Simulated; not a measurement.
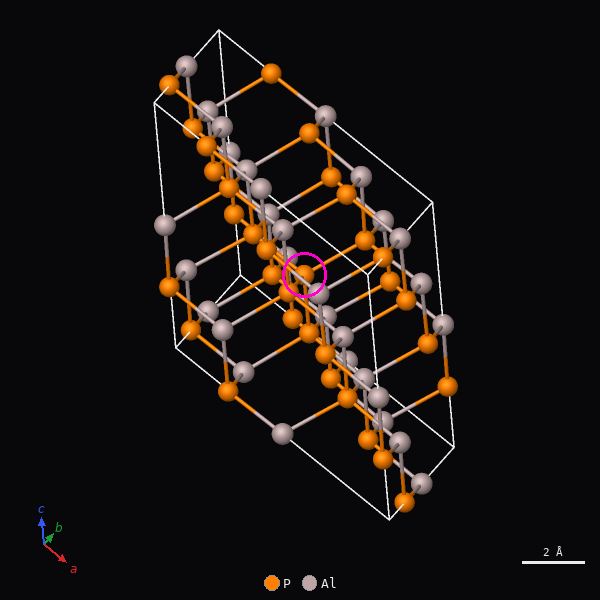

The image is a ball-and-stick drawing of a crystal, viewed slightly off an axis. The frame is the supercell; atoms at its boundary are shown with their periodic copies. The host is AlP, in a cell of 32 sites, and the cell carries a charge of +2. A ring marks the defect's site.

What defect is present?

Answer. Phosphorus on an aluminium site (an antisite). It is bonded to four P in a tetrahedral arrangement at about 2.3 Å.

The atoms were relaxed in the host's cell with DFT PBE, scalar-relativistic, plane waves, PAW.

Time and hardware: the PBE relaxation behind this (32 atoms in its input) needed 40 s of wall time on 4 threads of Arm Neoverse N1, with a peak memory of 0.95 GiB. The machine was shared, and the program was a development build.
